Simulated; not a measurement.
# Run report: Si13O24, geometry relaxation (part 3 of 3)

The same run, continued: Si13O24 (defect cell, 37 atoms in the cell); DFT PBE, scalar-relativistic, plane waves, PAW, PAW set soft_1, no spin polarisation; cutoff 420 eV, 1×1×1 k-mesh, Fermi–Dirac smearing of 0.02 eV. The structure derives from an entry of the Crystallography Open Database. The run did not end well. It belongs to a series of runs on one base structure; here: start relaxed.

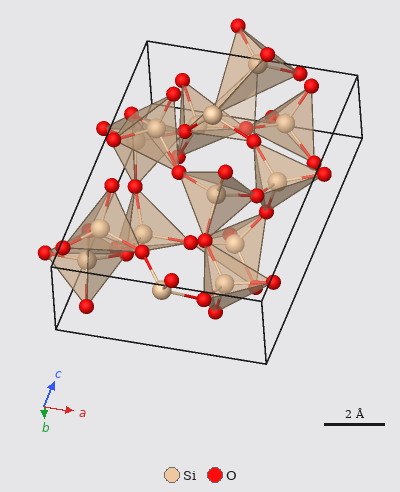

*The geometry at step 20 of the log (polyhedral view of the cell of the calculation, seen at an oblique angle; polyhedra are completed across the faces of the cell).*

## Trajectory as extended XYZ, continued
```
37
Lattice="-2.4986 4.3277 5.4571 4.9972 0.0000 5.4571 4.9972 8.6554 0.0000" Properties=species:S:1:pos:R:3:forces:R:3 step=11 energy=-21918.71384
Si   -0.3209    4.2083    5.4275   -0.0849   0.0212  -0.0487
Si    1.4994    2.4384    1.5718    0.0902  -0.2053  -0.2984
Si    3.8868   10.9452    3.2350   -0.2059   0.1234   0.1636
O    -1.1834    5.3011    6.2910   -0.0089   0.1502   0.0934
O     0.2594    2.7842    2.5435    0.2549   0.0587  -0.0299
O     3.4268    0.8783    4.5643    0.0394   0.0279  -0.0528
O     6.3581    3.6089    5.8842    0.0320   0.0282   0.0291
O     2.8828    2.4607    2.4370   -0.0613   0.0083   0.1283
O    -1.1743    3.0309    4.7102    0.0165   0.0035   0.1801
Si    2.4392    8.3416    5.8098    0.2310   0.3807  -0.2322
Si    3.4814    6.5052    1.7536    0.4488  -0.5721  -0.2635
Si    1.3527    6.2216    3.8345    0.2908   0.1582   0.0047
O     1.5037    9.4155    6.4988   -0.1811   0.1500  -0.1193
O     2.6073    5.7233    2.9246   -0.0928   0.3680   0.0493
O     5.4557    5.5636    4.3464    0.0625  -0.1662   0.1985
O     7.8739    7.2325    5.8398    0.0021   0.2378   0.3866
O     4.9941    7.1123    2.2681   -0.1955  -0.0774  -0.2307
O     1.7515    7.0145    5.1915   -0.4331  -0.3231   0.0710
Si    5.0213    4.4534    5.4425   -0.0317   0.1026  -0.1892
Si    4.0437    6.5607    7.6027    0.0105   0.1713  -0.0870
Si    3.8645    2.1946    3.7208    0.0143   0.1501   0.0277
O     4.3595    5.2410    6.7024   -0.0549   0.0869  -0.0920
O     2.8628    6.2034    8.6506   -0.0826  -0.2042   0.0086
O     0.5257    4.9268    4.2674    0.0346  -0.1129  -0.1009
O     3.6312    7.8861    6.7833   -0.0281  -0.1473   0.1611
O     5.3683    7.1081    8.3609    0.0393   0.0008   0.0052
O     3.8957    3.4770    4.7494    0.1060  -0.1292   0.0209
Si    7.2793    8.6531    5.2859   -0.1370  -0.2730  -0.2305
Si    6.1781   10.9149    7.2506   -0.1086   0.0118   0.1341
Si    6.0959    6.7068    3.4259   -0.2527  -0.0708  -0.1286
O     6.4960    9.6096    6.3298    0.0698   0.0481   0.2404
O     4.9709   10.4669    8.2562    0.2397   0.1257  -0.0813
O     3.2402    9.0183    4.5640   -0.0520  -0.2174  -0.5399
O     0.7741    3.5661    6.4162   -0.1363  -0.0051   0.0610
O     7.4628   11.4506    8.0655   -0.0469  -0.0602  -0.2157
O     6.2003    8.1619    4.1598    0.1362   0.1105   0.1189
Si    8.4492    8.7217    8.3743    0.0758   0.0398   0.8580
37
Lattice="-2.4986 4.3277 5.4571 4.9972 0.0000 5.4571 4.9972 8.6554 0.0000" Properties=species:S:1:pos:R:3:forces:R:3 step=15 energy=-21919.34098
Si   -0.3383    4.2869    5.3550   -0.0089  -0.2996  -0.0360
Si    1.5779    2.4891    1.5582   -0.2670  -0.0550  -0.0220
Si    3.9204   11.0652    3.2233   -0.5630   0.0741  -0.2238
O    -1.1645    5.4131    6.1911    0.0559   0.1667   0.0440
O     0.3480    2.7584    2.5699    0.3106  -0.1035   0.0551
O     3.3224    0.8132    4.5338   -0.1655   0.0206  -0.1644
O     6.3886    3.7109    5.9566   -0.0577  -0.1025   0.0220
O     2.9234    2.4677    2.4776    0.0808   0.0152  -0.1792
O    -1.2786    3.1379    4.6840    0.0798   0.2192  -0.1516
Si    2.1849    8.2775    5.9073   -0.0804   0.5014   0.0512
Si    3.6334    6.5163    1.7552    0.0271   0.1922   0.0092
Si    1.3309    6.2569    3.8600    0.0763  -0.1257  -0.1777
O     1.1381    9.4006    6.3765    0.3535   0.0327   0.2483
O     2.7725    6.0495    3.1267   -0.1511   0.0438  -0.0726
O     5.6118    5.4291    4.2241   -0.0966   0.1008  -0.0482
O     7.7678    7.3909    6.0787    0.1549   0.0286   0.1961
O     5.3256    6.6952    1.9165   -0.3061  -0.1553   0.4140
O     1.4105    6.9462    5.3459    0.2690   0.0511  -0.3626
Si    5.0612    4.4625    5.3861    0.0918   0.0138   0.0685
Si    3.9664    6.5267    7.6130   -0.0466  -0.0743   0.0067
Si    3.9105    2.0904    3.7228    0.0487  -0.1416   0.1326
O     4.3238    5.3703    6.5222   -0.0586   0.1223  -0.1715
O     2.8775    5.8909    8.6638   -0.0352   0.3385  -0.0340
O     0.5925    4.8440    4.1386    0.1154   0.2836   0.2615
O     3.2640    7.8803    7.0478    0.0443  -0.2752   0.0374
O     5.3369    7.0823    8.3125   -0.0968  -0.1265   0.0119
O     4.0261    3.3737    4.7327   -0.0013   0.0064  -0.0164
Si    7.1408    8.6517    5.2830    0.4080  -0.1068   0.2118
Si    6.2602   11.0215    7.2182    0.2575   0.0547   0.1208
Si    6.1905    6.6046    3.3086    0.3214  -0.1240  -0.2192
O     6.4363    9.6603    6.3359   -0.3529   0.0683  -0.1782
O     5.2763   10.6272    8.4666   -0.3561   0.2770  -0.0796
O     3.0993    8.8697    4.7101    0.0146  -0.1947  -0.5283
O     0.6602    3.6206    6.4257   -0.0326  -0.1056   0.0567
O     7.7022   11.5956    7.7033   -0.0267  -0.4657   0.1781
O     6.0550    8.0556    4.1475   -0.0824   0.0557   0.0287
Si    8.7595    8.7748    8.6612    0.0758  -0.2104   0.5112
37
Lattice="-2.4986 4.3277 5.4571 4.9972 0.0000 5.4571 4.9972 8.6554 0.0000" Properties=species:S:1:pos:R:3:forces:R:3 step=20 energy=-21919.71896 accepted=F
Si   -0.1672    4.2779    5.5104   -0.0991   0.0005  -0.0427
Si    1.5639    2.5244    1.4771   -0.1385  -0.1120   0.1533
Si    4.1605   10.9386    3.3481    0.1587  -0.1597   0.1671
O    -1.1475    5.3872    6.2231    0.0746   0.0085  -0.0489
O     0.4634    2.8882    2.6037   -0.0045   0.1605  -0.1952
O     2.9823    0.8338    4.2820   -0.0195  -0.0064  -0.0721
O     6.2646    3.6933    5.8519   -0.0341   0.0773  -0.0688
O     3.0081    2.5305    2.2297    0.0202   0.0148   0.0432
O    -1.0488    3.1622    4.7205   -0.0607   0.0987  -0.0246
Si    2.1752    8.4609    5.8560    0.2444   0.1001  -0.3266
Si    3.7317    6.7199    1.8502    0.1279   0.3607   0.3178
Si    1.3098    6.3300    3.7816    0.1692   0.0101  -0.0059
O     1.2345    9.6537    6.3625   -0.0047  -0.0105   0.0284
O     2.7546    6.1486    3.0766   -0.2269  -0.1770   0.0345
O     5.4860    5.3301    4.1116    0.0335   0.0935  -0.0437
O     7.8913    7.7175    6.2553   -0.1914   0.0374  -0.2776
O     5.4515    6.7796    1.9306    0.4304  -0.5056   0.0408
O     1.2894    7.3875    5.0090   -0.0430   0.0527   0.0316
Si    4.9083    4.3774    5.2740    0.0168  -0.0808   0.1470
Si    3.7897    6.3700    7.4915   -0.0259   0.0447   0.0264
Si    3.8009    2.0373    3.5713    0.0640   0.0545  -0.1169
O     4.0396    5.2699    6.3191    0.0557  -0.0369  -0.0643
O     2.7650    5.7546    8.6167   -0.0392  -0.0029   0.0080
O     0.8612    4.9269    4.4417    0.0288   0.0044   0.0640
O     3.0674    7.7366    7.0134    0.0444  -0.0225   0.0830
O     5.2246    6.7925    8.1121   -0.0575  -0.0368  -0.0011
O     3.9097    3.2594    4.6391    0.0374   0.0328   0.0502
Si    7.0440    8.7222    5.3377    0.1918  -0.0567   0.2703
Si    6.2887   10.9298    7.3548    0.0119   0.1454  -0.1598
Si    6.2096    6.5138    3.3425   -0.3596   0.0629  -0.4516
O     6.1627    9.7318    6.2408   -0.0138   0.0296   0.0706
O     5.3005   10.6186    8.6304   -0.0942   0.0062   0.1633
O     3.3233    8.9684    4.8258   -0.3093   0.0306   0.5197
O     0.7583    3.6503    6.6949    0.0711  -0.0357   0.0284
O     7.8064   11.0790    7.8678   -0.0478   0.0745  -0.0297
O     5.8639    7.9426    4.2940    0.8468  -0.2942   0.2982
Si    9.2871    8.6623    8.9929   -0.8583   0.0372  -0.6170
37
Lattice="-2.4986 4.3277 5.4571 4.9972 0.0000 5.4571 4.9972 8.6554 0.0000" Properties=species:S:1:pos:R:3:forces:R:3 step=25 energy=-21919.83168 accepted=F
Si   -0.1720    4.2877    5.5051   -0.0110   0.0108  -0.0116
Si    1.5644    2.5693    1.4743    0.0065   0.0219   0.0019
Si    4.1242   10.9673    3.3233    0.0489  -0.0552  -0.0462
O    -1.1155    5.4452    6.1858    0.0319  -0.0392   0.0111
O     0.3813    2.9306    2.5149    0.0146   0.0247  -0.0171
O     3.0050    0.8288    4.2866   -0.0016   0.0210   0.0104
O     6.3274    3.7598    5.8480   -0.0156  -0.0229   0.0265
O     2.9708    2.5917    2.2979    0.0137  -0.0208   0.0191
O    -1.0697    3.2020    4.6904   -0.0209   0.0081   0.0179
Si    2.1988    8.4564    5.8689   -0.0007  -0.0931  -0.0090
Si    3.7307    6.6979    1.8411    0.0263  -0.0194   0.0551
Si    1.3372    6.2974    3.8128    0.0448  -0.0052  -0.0248
O     1.2317    9.6319    6.3555   -0.0313  -0.0056   0.0257
O     2.7600    6.1171    3.0711   -0.0276  -0.0018  -0.0390
O     5.4370    5.3323    4.0867    0.0128  -0.0170   0.0009
O     7.8828    7.6783    6.2365    0.0126   0.0370  -0.0493
O     5.4519    6.7254    1.9111    0.0020   0.0283  -0.0721
O     1.3358    7.3373    5.0568    0.0065   0.0255  -0.0110
Si    4.9368    4.3929    5.2917   -0.0036  -0.0031   0.0540
Si    3.8048    6.3791    7.5064    0.0038   0.1047  -0.0142
Si    3.8058    2.0558    3.5978   -0.0101  -0.0258  -0.0152
O     4.0670    5.3005    6.3201    0.0026  -0.0236   0.0239
O     2.7494    5.7631    8.5964   -0.0315   0.0127   0.0029
O     0.9246    4.8812    4.4708   -0.0265  -0.0234   0.0164
O     3.1202    7.7699    7.0309   -0.0280  -0.0277   0.0020
O     5.2288    6.7642    8.1704   -0.0282   0.0045   0.0445
O     3.9538    3.2311    4.7140   -0.0277  -0.0277  -0.0652
Si    7.0589    8.7058    5.3278   -0.0149  -0.0472   0.0042
Si    6.2527   10.9142    7.3472   -0.0017   0.0152   0.0172
Si    6.1954    6.5048    3.3312   -0.0116   0.0009  -0.0091
O     6.1747    9.7144    6.2344    0.0163   0.0296  -0.0066
O     5.2799   10.5544    8.6210    0.0146   0.0000   0.0115
O     3.3124    8.9821    4.8201    0.0191   0.0268   0.0188
O     0.6909    3.6318    6.7166   -0.0052  -0.0114  -0.0085
O     7.7596   11.1197    7.8673   -0.0089  -0.0088  -0.0015
O     5.9269    7.9161    4.2840    0.0184  -0.0062   0.0243
Si    9.1896    8.6699    8.9251    0.0110   0.1133   0.0121
```

This output came from the following input.

## The input
```yaml
accuracy: low
crystal:
  lattice:
    - [-2.4986, 4.327702, 5.4571]
    - [4.9972, 0.0, 5.4571]
    - [4.9972, 8.655404, 0.0]
  atoms:
    - { symbol: Si, position: [0.75, 0.25, 0.125] }
    - { symbol: Si, position: [0.1666667, 0.1666667, 0.1666667] }
    - { symbol: Si, position: [0.5833333, 0.0833333, 0.9583333] }
    - { symbol: O, position: [0.9796083, 0.1870583, 0.1139208] }
    - { symbol: O, position: [0.353725, 0.146275, 0.0305875] }
    - { symbol: O, position: [0.1241167, 0.7092167, 0.0416667] }
    - { symbol: O, position: [0.1870583, 0.9796083, 0.3027458] }
    - { symbol: O, position: [0.146275, 0.353725, 0.2194125] }
    - { symbol: O, position: [0.7092167, 0.1241167, 0.0416667] }
    - { symbol: Si, position: [0.75, 0.25, 0.625] }
    - { symbol: Si, position: [0.1666667, 0.1666667, 0.6666667] }
    - { symbol: Si, position: [0.5833333, 0.0833333, 0.4583333] }
    - { symbol: O, position: [0.9796083, 0.1870583, 0.6139208] }
    - { symbol: O, position: [0.353725, 0.146275, 0.5305875] }
    - { symbol: O, position: [0.1241167, 0.7092167, 0.5416667] }
    - { symbol: O, position: [0.1870583, 0.9796083, 0.8027458] }
    - { symbol: O, position: [0.146275, 0.353725, 0.7194125] }
    - { symbol: O, position: [0.7092167, 0.1241167, 0.5416667] }
    - { symbol: Si, position: [0.25, 0.75, 0.375] }
    - { symbol: Si, position: [0.6666667, 0.6666667, 0.4166667] }
    - { symbol: Si, position: [0.0833333, 0.5833333, 0.2083333] }
    - { symbol: O, position: [0.4796083, 0.6870583, 0.3639208] }
    - { symbol: O, position: [0.853725, 0.646275, 0.2805875] }
    - { symbol: O, position: [0.6241167, 0.2092167, 0.2916667] }
    - { symbol: O, position: [0.6870583, 0.4796083, 0.5527458] }
    - { symbol: O, position: [0.646275, 0.853725, 0.4694125] }
    - { symbol: O, position: [0.2092167, 0.6241167, 0.2916667] }
    - { symbol: Si, position: [0.25, 0.75, 0.875] }
    - { symbol: Si, position: [0.6666667, 0.6666667, 0.9166667] }
    - { symbol: Si, position: [0.0833333, 0.5833333, 0.7083333] }
    - { symbol: O, position: [0.4796083, 0.6870583, 0.8639208] }
    - { symbol: O, position: [0.853725, 0.646275, 0.7805875] }
    - { symbol: O, position: [0.6241167, 0.2092167, 0.7916667] }
    - { symbol: O, position: [0.6870583, 0.4796083, 0.0527458] }
    - { symbol: O, position: [0.646275, 0.853725, 0.9694125] }
    - { symbol: O, position: [0.2092167, 0.6241167, 0.7916667] }
    - { symbol: Si, position: [0.4675025, 0.9982235, 0.8137865] }
basis:
  ecutwfc: 420.0
kpoints:
  mp_grid: { grid: [1, 1, 1] }
hamiltonian:
  xc: pbe
  pseudopotentials: { kind: paw, paw: { folder: soft_1 } }
scf:
  occupations: { method: fermi_dirac, width: 0.02 }
  lower_state_search: "off"
relax:
  f_tol: 0.08
  max_steps: 25
  adjacent_minimum: "off"
```

Command:
```bash
dft run input.yaml --threads 1 --pin off --max-ram 3072MiB --backend cpu --events-out ev --progress --plain --runs-dir out
```

## What the run reported

```tsv
quantity	value
outcome	not converged
hardware	1 thread of Arm Neoverse V1, 24 GiB of memory available, shared host
wall time	1.9 min
peak memory	0.49 GiB
```

## What went wrong

The run did not converge: “geometry relaxation did not converge after 25 steps: max|allowed force component| = 1.08e-1 eV/Å (threshold 8.0e-2). Raise `relax.max_steps` over both its present limit and 25, loosen `relax.f_tol`, or start from a geometry closer to equilibrium …” Its last values aren't those of a finished run. The input asks for low accuracy.
